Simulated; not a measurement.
Crystal: Al2GaAs3, the end point of a relaxation with DFT PBE, scalar-relativistic, plane waves, PAW.

```yaml
crystal:
  lattice:
    - [4.04494, 0.00000, 0.00000]
    - [-2.02247, 3.50302, 0.00000]
    - [0.00000, 0.00000, 19.95660]
  atoms:
    - { symbol: Al, position: [0.33333, 0.66667, 0.00023] }
    - { symbol: Al, position: [0.66667, 0.33333, 0.16655] }
    - { symbol: As, position: [0.33333, 0.66667, 0.12498] }
    - { symbol: As, position: [0.66667, 0.33333, 0.29137] }
    - { symbol: Ga, position: [0.33333, 0.66667, 0.33394] }
    - { symbol: Al, position: [0.66667, 0.33333, 0.50023] }
    - { symbol: As, position: [0.33333, 0.66667, 0.45893] }
    - { symbol: As, position: [0.66667, 0.33333, 0.62498] }
    - { symbol: Al, position: [0.33333, 0.66667, 0.66655] }
    - { symbol: Ga, position: [0.66667, 0.33333, 0.83394] }
    - { symbol: As, position: [0.33333, 0.66667, 0.79137] }
    - { symbol: As, position: [0.66667, 0.33333, 0.95893] }
```

> What does its first Brillouin zone look like, and which path through it is standard?

It has a primitive hexagonal lattice (hP; extended symbol hP2). The zone is a hexagonal prism in its combinatorial type: 8 faces (6 with 4 edges, 2 with 6 edges), 18 edges, 12 vertices. Path: Γ–M–K–Γ–A–L–H–A | L–M | H–K.

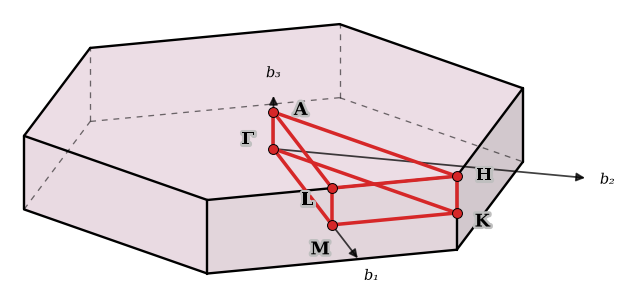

Labels and path follow the convention of Hinuma et al. (2017), as computed by seekpath; the arrows show the directions of the reciprocal primitive vectors b₁, b₂, b₃, in which coordinates are given; lengths include the factor 2π.

```
point   k₁   k₂   k₃  length of k (1/Å)
    Γ    0    0    0              0.000
    A    0    0  1/2              0.157
    K  1/3  1/3    0              1.036
    H  1/3  1/3  1/2              1.047
    M  1/2    0    0              0.897
    L  1/2    0  1/2              0.911
```

A run of the PBE cell relaxation behind this (12 atoms in its input) needed 73 s of wall time on 4 threads of AMD EPYC 7R43 (Zen 3), with a peak memory of 1.3 GiB. Launch command: `dft run input.yaml --threads 4 --pin off --max-ram 12288MiB --backend cpu --events-out ev --progress --plain --runs-dir out`. The host was shared, and the program was a development build.
